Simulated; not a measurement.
**A series of single points on H**

System: H (Cmce, 4 atoms in the cell).
Method: DFT PBEsol, scalar-relativistic, plane waves, PAW, no spin polarisation.

The 5 runs differ only in the geometry, by a strain of the cell at fixed fractional positions. Against run 3, the strain is εxx = η and εyy = η. The structure derives from a Materials Project entry.

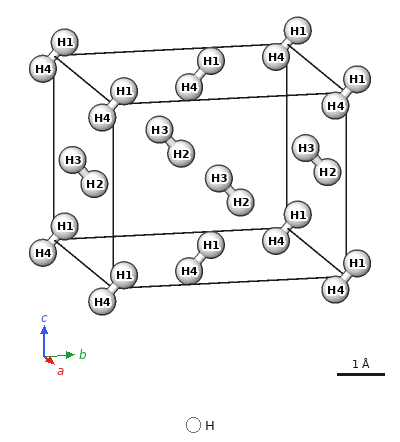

Figure 1. The structure of run 3 (ball-and-stick view of the cell 2 times as large as that of the calculation, set on its symmetry axes, seen slightly off an axis; atoms are numbered from 1 in the order of the input).

## Input of run 3
```yaml
crystal:
  lattice:
    - [2.6234813799, -2.5669048168, 0.0]
    - [2.6234813799, 2.5669048168, 0.0]
    - [0.0, 0.0, 4.01756346]
  atoms:
    - { symbol: H, position: [0.95329563, 0.04670437, 0.06850889] }
    - { symbol: H, position: [0.45329563, 0.54670437, 0.43149111] }
    - { symbol: H, position: [0.54670437, 0.45329563, 0.56850889] }
    - { symbol: H, position: [0.04670437, 0.95329563, 0.93149111] }
basis:
  ecutwfc: 420
kpoints:
  mp_grid: { grid: [6, 6, 6] }
hamiltonian:
  xc: pbesol
scf:
  occupations: { method: gaussian, width: 0.05 }
output:
  forces: true
  stress: true
  eigenvalues: true
```

Command:
```bash
dft run input.yaml --threads 1 --pin off --max-ram 1228MiB --backend cpu --events-out ev --progress --plain --runs-dir out
```

Lattice vectors (Å) and fractional positions of run 3:
```
   2.623481   -2.566905    0.000000
   2.623481    2.566905    0.000000
   0.000000    0.000000    4.017563
H   0.953296  0.046704  0.068509
H   0.453296  0.546704  0.431491
H   0.546704  0.453296  0.568509
H   0.046704  0.953296  0.931491
```

Run 2 differs from it as follows:
```diff
-    - [2.6234813799, -2.5669048168, 0.0]
-    - [2.6234813799, 2.5669048168, 0.0]
+    - [2.5841291592, -2.5284012445, 0.0]
+    - [2.5841291592, 2.5284012445, 0.0]
```

## Results, with one run withheld

| run | strain parameter η (%) | free energy per atom, from the lowest run given (meV) | pressure (GPa) | gap on the mesh (eV) |
| --- | --- | --- | --- | --- |
| 1 | −3.0000 | 10.21 | 2.26 | 9.22 |
| 2 | −1.5000 | ? | ? | ? |
| 3 | 0.0000 | 4.18 | 1.56 | 9.23 |
| 4 | 1.5000 | 1.88 | 1.25 | 9.23 |
| 5 | 3.0000 | 0.00 | 0.96 | 9.23 |

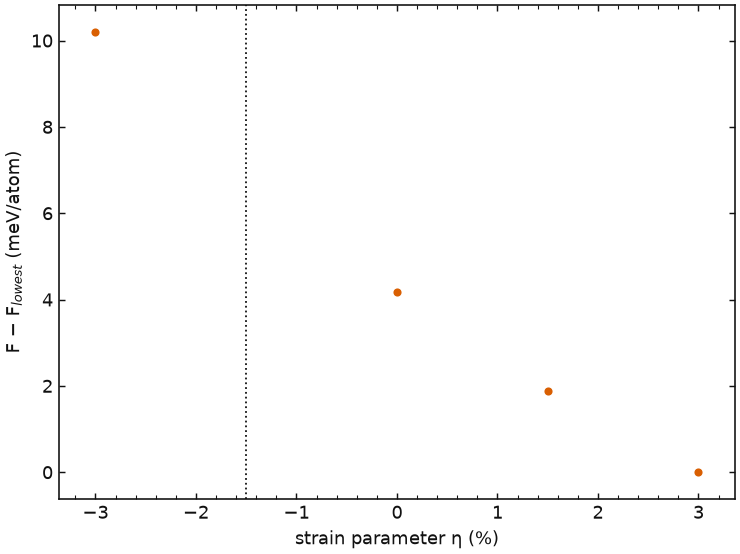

Figure 2. Free energy per atom of the runs given; the dotted line marks run 2.

Estimate the energy of run 2 from the others.

A quadratic polynomial in the coordinate, fitted to the 4 runs given, misses them by at most 0.01 meV per atom. With x = η − 0.3750, it reads F = 3.5659 − 1.6242 x + 0.10192 x² (meV per atom). At run 2 it gives 6.97 meV per atom, and the run itself gives 6.96. The fit has no minimum inside this range.

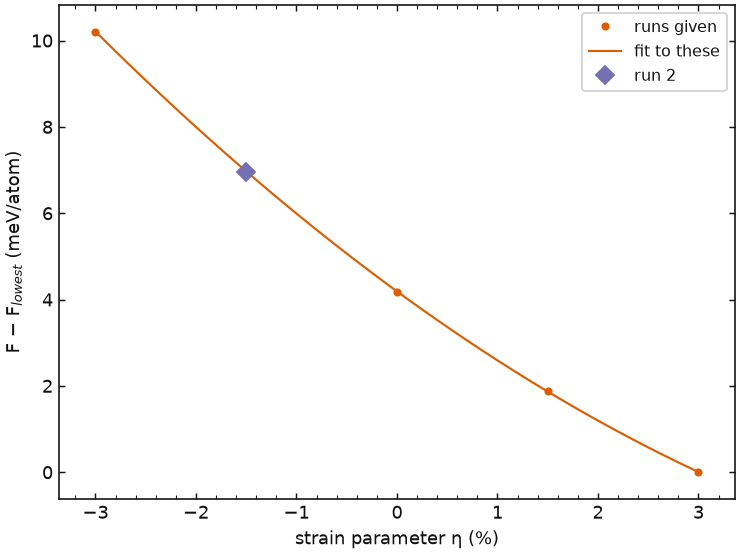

Figure 3. The fit and the withheld run.

## Output, shortened to warnings, some set-up lines, iterations and results (run 2)
```
Basis set: ecut = 420 eV, 997 PW (Γ), exchange–correlation on 50×50×54 points (8 copies of the dense FFT grid, shifted against one another)
Symmetry: 8 space group operations
k-points: 52 of 216
Initial density: superposition of atomic densities (neutral atoms: chi_scale 0, normalization atom), corrected by the library's trained network
[...]
SCF iter   1: F=—  HF=-62.426568 eV  |F-HF|=—  |Δ(HF+E_count)|=         —  Δρ=3.67e-3  dr2=4.79e-3  ethr=1.77e-3  ⟨swp⟩=3.2  Hψ=2434  notcnv=0
SCF iter   2: F=—  HF=-62.425886 eV  |F-HF|=—  |Δ(HF+E_count)|=   6.82e-4  Δρ=1.27e-3  dr2=5.48e-4  ethr=1.20e-4  ⟨swp⟩=1.0  Hψ=729  notcnv=0
SCF iter   3: F=—  HF=-62.426073 eV  |F-HF|=—  |Δ(HF+E_count)|=   1.86e-4  Δρ=8.13e-5  dr2=1.08e-6  ethr=1.37e-5  ⟨swp⟩=2.0  Hψ=416  notcnv=0
SCF iter   4: F=—  HF=-62.426087 eV  |F-HF|=—  |Δ(HF+E_count)|=   1.48e-5  Δρ=8.61e-6  dr2=1.38e-8  ethr=2.70e-8  ⟨swp⟩=2.0  Hψ=416  notcnv=0
SCF iter   5: F=-62.426087 eV  HF=-62.426087 eV  |F-HF|=1.19e-9  |Δ(HF+E_count)|=   5.87e-8  Δρ=8.31e-7  dr2=1.49e-10  ethr=3.44e-10  ⟨swp⟩=2.2  Hψ=415  notcnv=0
SCF iter   6: F=-62.426087 eV  HF=-62.426087 eV  |F-HF|=5.54e-13  |Δ(HF+E_count)|=   1.25e-9  Δρ=4.64e-8  dr2=9.49e-13  ethr=3.73e-12  ⟨swp⟩=1.0  Hψ=884  notcnv=0
SCF 1 converged in 6 iterations: F = -62.426087 eV  dr2 = 9.49e-13
SCF converged after 6 iterations
Free energy (F): -62.426087 eV
Harris-Foulkes:  -62.426087 eV  (|F-HF|=5.54e-13)
Internal energy: -62.426087 eV  (E = F + TS)
E sigma→0 (E₀):  -62.426087 eV
Fermi energy:    -3.570837 eV
--- Per-component energies (eV) ---
  E_band       = -35.780295
  E_kinetic    = 53.999910
  E_local      = -93.876899  (includes V_loc(G=0)·N_el)
  E_nonlocal   = 6.834702
  E_hartree    = 22.289978
  E_xc         = -34.367703
  E_vxc        = -44.523438  (∫ρ·V_xc dr)
  E_paw        = -2.210763  (= ΣΔE_a)
  E_vpaw       = -2.789206  (= ΣTr[D̂ρ^β])
  E_aug_tail   = -0.005312  (compensation charges beyond the density's cutoff)
  E_ewald      = -15.090000
  E_smearing   = -0.000000  (= −TS)
  E_closure    = -0.000000  (closes the sum)
  Σ components = -62.426087   (vs F -62.426087, Δ=0.00e0)
--- Forces (eV/Å), atoms counted from 1 ---
  atom   1  H      0.00000000     0.81961965     0.95592150
  atom   2  H      0.00000000     0.81961965    -0.95592150
  atom   3  H      0.00000000    -0.81961965     0.95592150
  atom   4  H      0.00000000    -0.81961965    -0.95592150
  max |Σ_I F_I| component: 2.22e-16 eV/Å
--- Stress (GPa, compression-positive) ---
        0.051346      -0.000000       0.000000
       -0.000000       2.357004       0.000000
        0.000000       0.000000       3.278941
  P = ⅓ Tr σ = 1.8958 GPa (18.958 kbar)
```

Timing: 5 timed runs behind this (PBEsol single point; inputs of 4 atoms) took 0.48 to 0.56 s of wall time each (median 0.54 s), on one thread (processor not recorded). The program was a development build.
